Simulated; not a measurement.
# MnB2: what changed settings do

Aim: change settings of a sound input for MnB2 at random, sound and unsound, see how each run ends, and step back from each failure until it runs.

Method: DFT PBE, scalar-relativistic, plane waves, PAW for the reference; the trials change it, as their inputs show.

2 further runs of the same task are left out: 1 that didn't finish, 1 set aside as unsound or not needed.

### 1 The starting structure

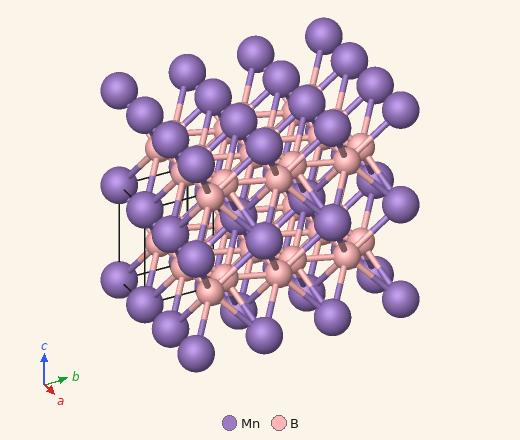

The starting structure, seen slightly off an axis (manganese light purple, boron pink). 3×3×2 cells are drawn. Atoms on the faces are drawn again on the opposite ones.

As a file:

```
Mn B
1.0
     3.00500    0.00000    0.00000
    -1.50250    2.60241    0.00000
     0.00000    0.00000    3.03800
Mn B
1 2
Direct
  0.00000 0.00000 0.00000
  0.33333 0.66667 0.50000
  0.66667 0.33333 0.50000
```

The structure comes from the Crystallography Open Database; it is used as listed.

### 2 The reference input

The input, input.yaml:

```yaml
crystal:
  lattice:
    - [3.0050015855, 0.0, 0.0]
    - [-1.5025007928, 2.6024077115, 0.0]
    - [0.0, 0.0, 3.038]
  atoms:
    - { symbol: Mn, position: [0.0, 0.0, 0.0], spin: 4.0 }
    - { symbol: B, position: [0.3333333333, 0.6666666667, 0.5] }
    - { symbol: B, position: [0.6666666667, 0.3333333333, 0.5] }
basis:
  ecutwfc: 420
kpoints:
  mp_grid: { grid: [6, 6, 6] }
hamiltonian:
  xc: pbe
scf:
  occupations: { method: gaussian, width: 0.1 }
  lower_state_search: "off"
output:
  forces: true
  stress: true
  eigenvalues: true
  populations: true
magnetization:
  spin_polarized: true
```

It was run beforehand and gave: -1403.8267 eV/atom at zero smearing, pressure -10.14 GPa, largest force 0.000 eV/Å, no gap on the mesh, site moments Mn +1.88 μB, in 14 SCF cycles and 5.9 s.

Settings here are deliberately varied, not converged. Energies are extrapolated to zero smearing. Many trials also carry a cap on SCF cycles, which stays when other changes are undone.

### 3 Trial 1

The input, input.yaml:

```yaml
crystal:
  lattice:
    - [3.0050015855, 0.0, 0.0]
    - [-1.5025007928, 2.6024077115, 0.0]
    - [0.0, 0.0, 3.038]
  atoms:
    - { symbol: Mn, position: [0.0, 0.0, 0.0], spin: 2.07 }
    - { symbol: B, position: [0.3333333333, 0.6666666667, 0.5] }
    - { symbol: B, position: [0.6666666667, 0.3333333333, 0.5] }
total_charge: 0.25
basis:
  ecutwfc: 420
kpoints:
  mp_grid: { grid: [6, 6, 6] }
hamiltonian:
  xc: lda
scf:
  occupations: { method: cold, width: 0.3 }
  lower_state_search: "off"
output:
  forces: true
  stress: true
  eigenvalues: true
  populations: true
magnetization:
  spin_polarized: true
```

Started as:

```bash
> dft run input.yaml --threads 1 --pin off --max-ram 1331MiB --backend cpu --events-out ev --progress --plain --runs-dir out
```

Output, cut to the lines that bear on the results:

```text
Warning: RAYON_NUM_THREADS=1 ignored (pool sized by the plan → 1); use --threads N
[...]
Pseudopotentials: kind: paw
Pseudopotential: Mn, paw, valence charge 15, recommended cutoff 420 eV (normal), Mn.paw
Pseudopotential: B, paw, valence charge 3, recommended cutoff 420 eV (normal), B.paw
Functional definition: SPW92
[...]
Crystal: 3 atoms, lattice volume = 23.758 Å³
Basis set: ecut = 420 eV, 443 PW (Γ)
Bands: 16, of which v1, the nominal top of the filled ones, is band 10 counted from 1 (9 counted from 0)
Symmetry: 24 space group operations
Space group: P6/mmm (ITA 191), of the structure as read, at distance tolerance 2.9e-5 Å
Magnetic group: BNS 191.233 (UNI 1463), of the structure as read, at distance tolerance 2.9e-5 Å
k-points: 28 of 216
[...]
Starting moments: Σ|m| = 2.07 μB on 1 of 3 sites
[...]
SCF iter   1: F=—  HF=-4145.572555 eV  |F-HF|=—  |Δ(HF+E_count)|=         —  Δρ=4.26e-2 (↑4.26e-2 ↓3.15e-2)  dr2=6.80e-1  dr2_m=1.34e-1  M=2.093 μB ∫|m|=2.159 μB  β_m=1.00  ethr=3.10e-3  ⟨swp⟩=4.6  Hψ=3736  notcnv=0
[...]
spin-set hold released at iteration 8 (site moments contracting): the magnetisation degrees of freedom join the quasi-Newton model from the next iteration; the mixer history was flushed
[...]
SCF iter  14: F=-4145.427173 eV  HF=-4145.427173 eV  |F-HF|=7.00e-11  |Δ(HF+E_count)|=   2.42e-8  S|Δr|=    0.00e0  Δρ=1.73e-6 (↑7.84e-7 ↓1.73e-6)  dr2=1.87e-10  dr2_m=2.76e-10  M=1.957 μB ∫|m|=2.124 μB  ethr=3.01e-11  ⟨swp⟩=1.7  Hψ=2684  notcnv=0
[...]
this state was not tested for a lower state beside it, because cold or Methfessel-Paxton smearing, or corrected tetrahedra, fill the levels in a way that the test cannot read (fill_not_monotonic; see scf.lower_state_search)
SCF converged after 14 iterations
Magnetization: 1.9574 μB (11.3537 up, 9.3963 down)
Absolute magnetization: 2.1236 μB (∫|ρ↑−ρ↓|, with the PAW one-centre terms)
Spin contamination: 0.0390 ħ² per cell (⟨S²⟩ above its minimum at these occupations)
Per-site moments (μB) at R_I (Å): [(1.925218523015546, 0.9512014329776013), (-0.021674982764812677, 0.7156621206563833), (-0.02167498276481267, 0.7156621206563833)]
Free energy (F): -4145.427173 eV
[...]
E sigma→0 (E₀):  -4145.428254 eV
Entropy (-TS):   0.003243 eV (1.081 meV/atom)
Fermi energy:    15.431184 eV
[...]
--- Forces (eV/Å), atoms counted from 1 ---
  atom   1  Mn     0.00000000     0.00000000     0.00000000
  atom   2  B     -0.00000000     0.00000000     0.00000000
  atom   3  B      0.00000000    -0.00000000     0.00000000
[...]
--- Stress (GPa, compression-positive) ---
       -7.782226       0.000000       0.000000
        0.000000      -7.782226       0.000000
        0.000000       0.000000     -17.640456
  P = ⅓ Tr σ = -11.0683 GPa (-110.683 kbar)
--- Band table (eV; the first three rows and the last of 56) ---
  k-point 0 ↑: bands = ["-64.4418", "-33.6281", "-33.4563", "-33.4563", "1.2502", "11.5513", "11.5513", "11.6392", "13.2803", "14.0744", "14.0744", "17.1507", "17.1507", "20.6812", "20.6812", "22.9262"]
[...]
--- Löwdin populations: 3 sites ---
  site symbol       q [e]    m [muB]
     0     Mn     14.0534     2.0526
     1      B      3.3216    -0.0459
     2      B      3.3216    -0.0459
  spilling = 0.002578 (of n_electrons = 20.750000)
```

Wall time 5.8 s (1 thread of an x86-64 CPU, shared host); peak memory 0.3 GiB.

The run converges in 14 SCF iterations on 28 irreducible k-points: pressure -11.07 GPa (with the neutralising background of the charged cell), no gap on the mesh, cell moment 1.96 μB. It warns that the state wasn't tested for a lower one.

### 4 Trial 2

The input, input.yaml:

```yaml
crystal:
  lattice:
    - [3.0050015855, 0.0, 0.0]
    - [-1.5025007928, 2.6024077115, 0.0]
    - [0.0, 0.0, 3.038]
  atoms:
    - { symbol: Mn, position: [0.0, 0.0, 0.0], spin: 1.0 }
    - { symbol: B, position: [0.3333333333, 0.6666666667, 0.5] }
    - { symbol: B, position: [0.6666666667, 0.3333333333, 0.5] }
basis:
  ecutwfc: "9 Ha"
kpoints:
  mp_grid: { grid: [3, 3, 4] }
hamiltonian:
  xc: pbesol
scf:
  occupations: { method: fermi_dirac, width: "600 K" }
  lower_state_search: "off"
  mixing: { beta: 0.41, ndim: 4, preconditioner: local_kerker, q_tf: 1.0 }
  initial_density: { chi_scale: 0, normalization: atom }
  max_iter: 78
output:
  forces: true
  stress: true
  eigenvalues: true
  populations: true
magnetization:
  spin_polarized: true
```

Started as:

```bash
> dft run input.yaml --threads 1 --pin off --max-ram 1331MiB --backend cpu --events-out ev --progress --plain --runs-dir out
```

Output:

```text
Warning: basis.ecutwfc = 244.902476213892 eV is below the records' recommended 420 eV, and the density's cutoff is lower with it unless basis.ecutrho_ratio is high enough to keep the records' density cutoff: compare with a run at a higher cutoff
Warning: RAYON_NUM_THREADS=1 ignored (pool sized by the plan → 1); use --threads N
Engine: dft, x86_64-unknown-linux-gnu
Pseudopotentials: kind: paw
Pseudopotential: Mn, paw, valence charge 15, recommended cutoff 420 eV (normal), Mn.paw
Pseudopotential: B, paw, valence charge 3, recommended cutoff 420 eV (normal), B.paw
Functional definition: PBEsol
  exchange = pbesol_x
  correlation = pbesol_c
Crystal: 3 atoms, lattice volume = 23.758 Å³
Basis set: ecut = 244.902476213892 eV, 211 PW (Γ), exchange–correlation on 32×32×32 points (8 copies of the dense FFT grid, shifted against one another)
Bands: 15, of which v1, the nominal top of the filled ones, is band 11 counted from 1 (10 counted from 0)
Symmetry: 24 space group operations
Space group: P6/mmm (ITA 191), of the structure as read, at distance tolerance 2.9e-5 Å
Magnetic group: BNS 191.233 (UNI 1463), of the structure as read, at distance tolerance 2.9e-5 Å
k-points: 9 of 36
Non-local potential: Mn, projectors of the file, l = 0: 3, l = 1: 2, l = 2: 3, l = 3: 1
Non-local potential: B, projectors of the file, l = 0: 2, l = 1: 2, l = 2: 1
PAW form: soft (Blöchl's): semilocal exchange-correlation on the pseudo side does not see the compensation charge
PAW frozen core: Mn, regenerated for the run's functional, and the local potential with it (the file was generated under x = pbe(κ = 0.804, μ = 0.2195149727645171), c = pbe(β = 0.06672455060314922))
PAW frozen core: B, regenerated for the run's functional, and the local potential with it (the file was generated under x = pbe(κ = 0.804, μ = 0.2195149727645171), c = pbe(β = 0.06672455060314922))
PAW one-centre angular grid: Mn, 590 points (default); XC on 64 Gauss nodes
PAW one-centre angular grid: B, 110 points (default); XC on 64 Gauss nodes
Initial density: superposition of atomic densities (neutral atoms: chi_scale 0, normalization atom)
Starting moments: Σ|m| = 1 μB on 1 of 3 sites
Initial wavefunctions: pseudopotential atomic-orbital guess
Functional: x = pbesol(κ = 0.804, μ = 0.12345679012345678), c = pbesol(β = 0.046)
spin=Collinear: local-Kerker preconditioning applied to the charge; magnetization (m = ρ↑ − ρ↓) channel mixes plain (no charge-response kernel on spin).
SCF iter   1: F=—  HF=-4173.501994 eV  |F-HF|=—  |Δ(HF+E_count)|=         —  Δρ=9.74e-2 (↑6.02e-2 ↓9.74e-2)  dr2=5.63e0  dr2_m=2.34e-1  M=1.354 μB ∫|m|=1.361 μB  β_m=1.00  ethr=3.10e-3  ⟨swp⟩=3.8  Hψ=1184  notcnv=0
SCF iter   2: F=—  HF=-4174.157282 eV  |F-HF|=—  |Δ(HF+E_count)|=   6.55e-1  Δρ=1.42e-1 (↑1.42e-1 ↓1.05e-1)  dr2=1.38e1  dr2_m=8.97e-2  M=1.493 μB ∫|m|=1.517 μB  β_m=1.00  ethr=3.10e-3  ⟨swp⟩=3.2  Hψ=755  notcnv=0  defer=1
SCF iter   3: F=—  HF=-4172.672844 eV  |F-HF|=—  |Δ(HF+E_count)|=    1.48e0  Δρ=2.83e-2 (↑2.83e-2 ↓2.35e-2)  dr2=7.79e-2  dr2_m=1.20e-1  M=1.661 μB ∫|m|=1.699 μB  β_m=1.00  ethr=3.10e-3  ⟨swp⟩=2.1  Hψ=657  notcnv=0  defer=1
SCF iter   4: F=—  HF=-4172.717775 eV  |F-HF|=—  |Δ(HF+E_count)|=   4.49e-2  Δρ=1.68e-2 (↑1.68e-2 ↓9.02e-3)  dr2=1.67e-1  dr2_m=4.11e-3  M=1.667 μB ∫|m|=1.746 μB  β_m=1.00  ethr=3.71e-4  ⟨swp⟩=2.4  Hψ=624  notcnv=0  defer=1
SCF iter   5: F=—  HF=-4172.729675 eV  |F-HF|=—  |Δ(HF+E_count)|=   1.19e-2  Δρ=2.77e-3 (↑2.35e-3 ↓2.77e-3)  dr2=3.85e-4  dr2_m=1.29e-3  M=1.667 μB ∫|m|=1.774 μB  β_m=0.41  ethr=3.71e-4  ⟨swp⟩=2.6  Hψ=448  notcnv=0  defer=1
Mixer restart at iter 5: flushing history
spin-set hold released at iteration 5 (site moments contracting): the magnetisation degrees of freedom join the quasi-Newton model from the next iteration; the mixer history was flushed
SCF iter   6: F=—  HF=-4172.745483 eV  |F-HF|=—  |Δ(HF+E_count)|=   1.58e-2  Δρ=3.69e-3 (↑3.69e-3 ↓1.69e-3)  dr2=1.07e-3  dr2_m=1.47e-3  M=1.667 μB ∫|m|=1.789 μB  β_m=0.70  ethr=1.83e-6  ⟨swp⟩=2.1  Hψ=521  notcnv=0  defer=1
SCF iter   7: F=—  HF=-4172.765221 eV  |F-HF|=—  |Δ(HF+E_count)|=   1.97e-2  Δρ=8.92e-3 (↑7.82e-3 ↓8.92e-3)  dr2=6.55e-2  dr2_m=1.04e-4  M=1.673 μB ∫|m|=1.819 μB  β_m=0.47  ethr=1.83e-6  ⟨swp⟩=2.8  Hψ=570  notcnv=0  defer=1  recentre
SCF iter   8: F=—  HF=-4172.755245 eV  |F-HF|=—  |Δ(HF+E_count)|=   9.98e-3  Δρ=1.48e-3 (↑1.48e-3 ↓1.30e-3)  dr2=1.41e-5  dr2_m=4.16e-4  M=1.670 μB ∫|m|=1.825 μB  β_m=0.73  ethr=1.83e-6  ⟨swp⟩=2.4  Hψ=614  notcnv=0  defer=1
SCF iter   9: F=—  HF=-4172.755440 eV  |F-HF|=—  |Δ(HF+E_count)|=   1.96e-4  Δρ=9.22e-5 (↑9.22e-5 ↓8.28e-5)  dr2=3.40e-6  dr2_m=3.72e-7  M=1.671 μB ∫|m|=1.831 μB  β_m=0.70  ethr=6.72e-8  ⟨swp⟩=2.0  Hψ=530  notcnv=0  defer=1
iter 10 did not close the SCF: its close was put off for a magnetic moment that had not settled (scf_convergence_deferred on its scf_iter line)
SCF iter  10: F=-4172.755421 eV  HF=-4172.755421 eV  |F-HF|=2.14e-8  |Δ(HF+E_count)|=   1.95e-5  Δρ=2.25e-5 (↑2.25e-5 ↓1.72e-5)  dr2=8.86e-8  dr2_m=7.05e-8  M=1.671 μB ∫|m|=1.831 μB  β_m=0.75  ethr=4.76e-10  ⟨swp⟩=2.6  Hψ=1033  notcnv=0
SCF iter  11: F=-4172.755421 eV  HF=-4172.755421 eV  |F-HF|=2.37e-8  |Δ(HF+E_count)|=   8.87e-8  Δρ=1.17e-5 (↑5.04e-6 ↓1.17e-5)  dr2=3.54e-8  dr2_m=1.08e-8  M=1.671 μB ∫|m|=1.831 μB  ethr=4.22e-10  ⟨swp⟩=2.0  Hψ=831  notcnv=0
SCF 1 converged in 11 iterations: F = -4172.755421 eV  dr2 = 3.54e-8
SCF converged after 11 iterations
Magnetization: 1.6707 μB (11.3353 up, 9.6647 down)
Absolute magnetization: 1.8309 μB (∫|ρ↑−ρ↓|, with the PAW one-centre terms)
Spin contamination: 0.0422 ħ² per cell (⟨S²⟩ above its minimum at these occupations)
Per-site moments (μB) at R_I (Å): [(1.6619812776012821, 0.9512014329776013), (-0.01959944256401812, 0.7156621206563833), (-0.019599442564018084, 0.7156621206563833)]
Free energy (F): -4172.755421 eV
Harris-Foulkes:  -4172.755421 eV  (|F-HF|=2.37e-8)
Internal energy: -4172.741432 eV  (E = F + TS)
E sigma→0 (E₀):  -4172.748426 eV
Entropy (-TS):   -0.013989 eV (-4.663 meV/atom)
Fermi energy:    16.046800 eV
--- Per-component energies (eV) ---
  E_band       = -182.344820
  E_kinetic    = 413.447954
  E_local      = -2026.628614  (includes V_loc(G=0)·N_el)
  E_nonlocal   = 273.284399
  E_hartree    = 854.096733
  E_xc         = -179.194978
  E_vxc        = -224.412042  (∫ρ·V_xc dr)
  E_paw        = -1431.719673  (= ΣΔE_a)
  E_vpaw       = -326.239655  (= ΣTr[D̂ρ^β])
  E_aug_tail   = -0.000041  (compensation charges beyond the density's cutoff)
  E_ewald      = -2076.226284
  E_core_change = 0.199072  (= ΣΔE_core)
  E_smearing   = -0.013989  (= −TS)
  E_closure    = 0.000000  (closes the sum)
  Σ components = -4172.755421   (vs F -4172.755421, Δ=0.00e0)
--- Forces (eV/Å), atoms counted from 1 ---
  atom   1  Mn    -0.00000000     0.00000000     0.00000000
  atom   2  B     -0.00000000     0.00000000     0.00000000
  atom   3  B      0.00000000    -0.00000000     0.00000000
  max |Σ_I F_I| component: 3.70e-17 eV/Å
--- Stress (GPa, compression-positive) ---
      -10.140482       0.000000       0.000000
        0.000000     -10.140482       0.000000
        0.000000       0.000000     -16.415678
  P = ⅓ Tr σ = -12.2322 GPa (-122.322 kbar)
--- Band table (eV; the first three rows and the last of 18) ---
  k-point 0 ↑: bands = ["-64.7144", "-33.5690", "-33.4401", "-33.4401", "1.2051", "11.8114", "11.8114", "11.9124", "13.4239", "14.5437", "14.5437", "17.4101", "17.4101", "20.8560", "20.8560"]
  k-point 1 ↑: bands = ["-64.7087", "-33.5736", "-33.4268", "-33.4268", "2.0343", "9.3886", "12.4385", "12.4385", "13.8864", "13.8864", "14.0238", "16.5109", "16.5109", "22.5865", "22.5865"]
  k-point 2 ↑: bands = ["-64.7065", "-33.5954", "-33.4160", "-33.4160", "3.4166", "6.8304", "13.4558", "13.4558", "13.6082", "13.6082", "14.4742", "15.0930", "15.0930", "22.4234", "24.5738"]
  k-point 8 ↓: bands = ["-62.8320", "-31.8486", "-31.6374", "-31.6374", "7.0275", "7.0275", "9.2032", "11.7459", "11.7459", "16.9849", "17.8406", "17.8406", "18.1442", "18.1442", "20.7923"]
--- Löwdin populations: 3 sites ---
  site symbol       q [e]    m [muB]
     0     Mn     14.2142     1.7664
     1      B      3.3661    -0.0464
     2      B      3.3661    -0.0464
  spilling = 0.002559 (of n_electrons = 21.000000)
```

Run time: 2.3 s. Hardware: 1 thread of an x86-64 CPU, shared host; peak memory 0.27 GiB.

The run converges in 11 SCF iterations on 9 irreducible k-points: pressure -12.23 GPa, no gap on the mesh, cell moment 1.67 μB. It warns that the cutoff lies under the recommended one.

### 5 Trial 3

Changes to input.yaml since step 2:

```diff
@@ -6,3 +6,3 @@
   atoms:
-    - { symbol: Mn, position: [0.0, 0.0, 0.0], spin: 4.0 }
+    - { symbol: Mn, position: [0.0, 0.0, 0.0], spin: 2.07 }
     - { symbol: B, position: [0.3333333333, 0.6666666667, 0.5] }
@@ -14,6 +14,7 @@
 hamiltonian:
-  xc: pbe
+  xc: revpbe
 scf:
-  occupations: { method: gaussian, width: 0.1 }
+  occupations: { method: gaussian, width: "0.1 eV/atom" }
   lower_state_search: "off"
+  max_iter: 59
 output:
```

Started as:

```bash
> dft run input.yaml --threads 1 --pin off --max-ram 1331MiB --backend cpu --events-out ev --progress --plain --runs-dir out
```

Output:

```text
Error: YAML parse error: error: line 17 column 43: unknown unit factor `eV/atom`
  --> <input>:17:43
   |
15 |   xc: revpbe
16 | scf:
17 |   occupations: { method: gaussian, width: "0.1 eV/atom" }
   |                                           ^ unknown unit factor `eV/atom`
18 |   lower_state_search: "off"
19 |   max_iter: 59
   |
```

Wall time 0.02 s (1 thread, shared host); peak memory 0.05 GiB.

The program refuses the input.

(Continued in part 2 of 2.)
